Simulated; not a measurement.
Ti$_{3}$O

The calculation's input:

```
crystal:
  lattice:
    - [5.1353410209, 0.0, 0.0]
    - [-2.5676705105, 4.4473357812, 0.0]
    - [0.0, 0.0, 14.23533773]
  atoms:
    - { symbol: Ti, position: [0.66173259, 0.66127176, 0.25553414] }
    - { symbol: Ti, position: [0.66220765, 0.66213145, 0.92153973] }
    - { symbol: Ti, position: [0.66720047, 0.99473857, 0.41146647] }
    - { symbol: Ti, position: [0.66720047, 0.67246191, 0.58853353] }
    - { symbol: Ti, position: [0.33786855, 0.33779235, 0.07846027] }
    - { symbol: Ti, position: [0.66220765, 7.621e-05, 0.07846027] }
    - { symbol: Ti, position: [0.33786855, 7.621e-05, 0.92153973] }
    - { symbol: Ti, position: [0.99953916, 0.66127176, 0.74446586] }
    - { symbol: Ti, position: [0.00526143, 0.67246191, 0.41146647] }
    - { symbol: Ti, position: [0.99953916, 0.33826741, 0.25553414] }
    - { symbol: Ti, position: [0.33872824, 0.00046084, 0.25553414] }
    - { symbol: Ti, position: [0.00526143, 0.33279953, 0.58853353] }
    - { symbol: Ti, position: [0.66173259, 0.00046084, 0.74446586] }
    - { symbol: Ti, position: [0.99992379, 0.33779235, 0.92153973] }
    - { symbol: Ti, position: [0.99992379, 0.66213145, 0.07846027] }
    - { symbol: Ti, position: [0.33872824, 0.33826741, 0.74446586] }
    - { symbol: Ti, position: [0.32753809, 0.99473857, 0.58853353] }
    - { symbol: Ti, position: [0.32753809, 0.33279953, 0.41146647] }
    - { symbol: O, position: [0.33333333, 0.66666667, 0.1667908] }
    - { symbol: O, position: [0.66666667, 0.33333333, 0.83305533] }
    - { symbol: O, position: [0.66666667, 0.33333333, 0.16694467] }
    - { symbol: O, position: [0.33333333, 0.66666667, 0.8332092] }
    - { symbol: O, position: [0.0, 0.0, 0.5] }
    - { symbol: O, position: [0.33333333, 0.66666667, 0.5] }
basis:
  ecutwfc: 500
kpoints:
  mp_grid: { grid: [12, 12, 4] }
hamiltonian:
  xc: r2scan
scf:
  occupations: { method: gaussian, width: 0.1 }
output:
  forces: true
  stress: true
  eigenvalues: true
  write_density: true
  write_potential: true
  elf: true
  volumetric_format: npy
relax:
  adjacent_minimum: "off"
  f_tol: 0.005
  max_steps: 80
  cell: { stress_tol: 0.05 }
```

Command:

```sh
dft run input.yaml --threads 4 --pin off --max-ram 10240MiB --backend cpu --events-out ev --progress --plain --runs-dir out
```

Below, planes, directions and counts refer to the conventional cell (a = 5.13 Å, b = 5.13 Å, c = 14.22 Å, α = 90.00°, β = 90.00°, γ = 120.00°).

The fields are those of the run's last geometry, not of the input's.

Space group P312; a cell that goes back to a database of computed crystals (as listed there, or changed since), not necessarily the ambient phase; computed without spin polarisation.

Computed with an electronic-structure code, DFT r2SCAN, scalar-relativistic, plane waves, PAW.

Core electrons are frozen (PAW), and the valence fields are smoothed inside the atomic spheres.

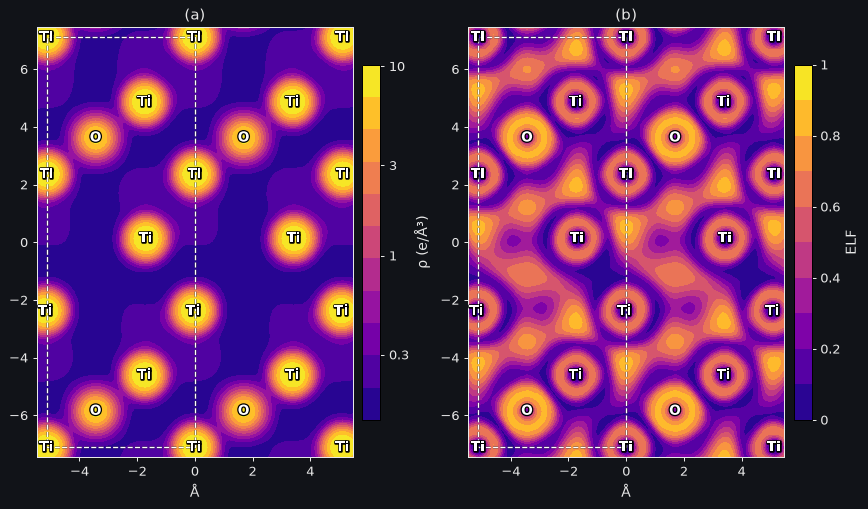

Figure 1. (a) valence electron density; (b) electron localisation function on the (010) plane of the conventional cell.

Describe what can be read from this map.

The plane passes through Ti and O nuclei. Ti–O (2.11 Å): ρ is about 0.45 e/Å³ halfway; the ELF peaks at about 0.80 in the valence shell of O, 0.6 Å from its nucleus, and is about 0.10 at the midpoint; no localised pair shows between them. Ti–Ti (2.80 Å): ρ at the midpoint is about 0.23 e/Å³; the ELF is about 0.25 at the midpoint (no localised pair shows between them). Ti–Ti (2.83 Å): the density is about 0.2 e/Å³ at the midpoint; the ELF is about 0.20 at the midpoint: no shared electron pair shows on this line. Ti–Ti (3.00 Å): the density is about 0.15 e/Å³ at the midpoint; the ELF is about 0.05 at the midpoint (no localised pair shows between them). Ti–Ti (3.06 Å): ρ at the midpoint is about 0.15 e/Å³; the ELF is about 0.15 at the midpoint (no localised pair shows between them). Between the atoms the lowest density in this plane is 0.14 e/Å³. The ELF has a maximum of about 0.85 in the space between the atoms, 1.7 Å from four Ti atoms, on no atom or two-centre bond. The features right at Ti lie inside the PAW spheres, where the map follows smoothed inner orbitals and isn't to be read closely.

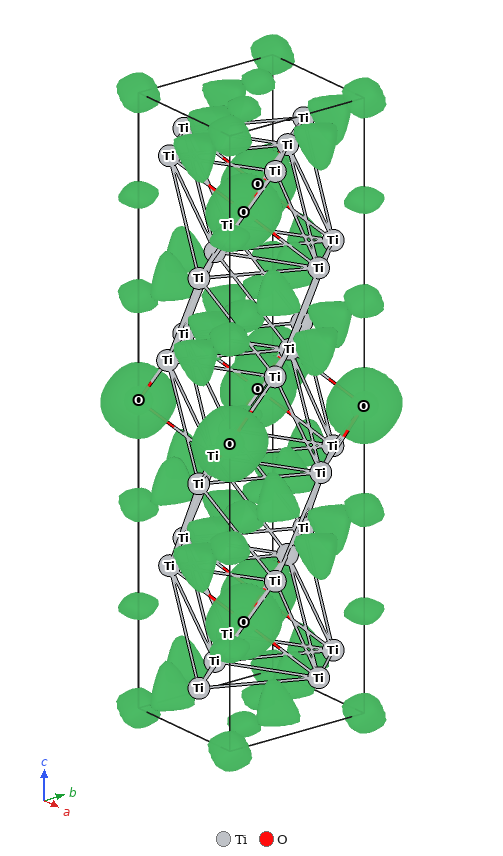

Figure 2. Isosurface of the ELF at 0.65 (green), seen slightly off an axis. Only the valence region is drawn (cores and ρ < 0.01 e/Å³ removed). Sticks mark near contacts.

What do the ELF domains correspond to?

The surface consists of six regions wrapped around O (the valence shell of each) and 30 pockets between the atoms, centred on no nucleus (multi-centre or interstitial), counted in one cell of 24 atoms. Regions shared between cells count once. Profiles from the grid: Ti–Ti (2.79 Å): the ELF is about 0.30 at the midpoint: no localised pair shows between them.

Does the calculation give a band gap?

It has no gap at the Fermi level in this calculation; for some compounds with open d or f shells that is a failure of the functional, or of the magnetic order tried, and not a property.

Cost: a run of the r2SCAN cell relaxation behind this (24 atoms in its input) needed 15 min of wall time on 4 threads of Intel Xeon Platinum 8488C (Sapphire Rapids), with a peak memory of 4.3 GiB. The host was shared with other jobs. The program was a development build.
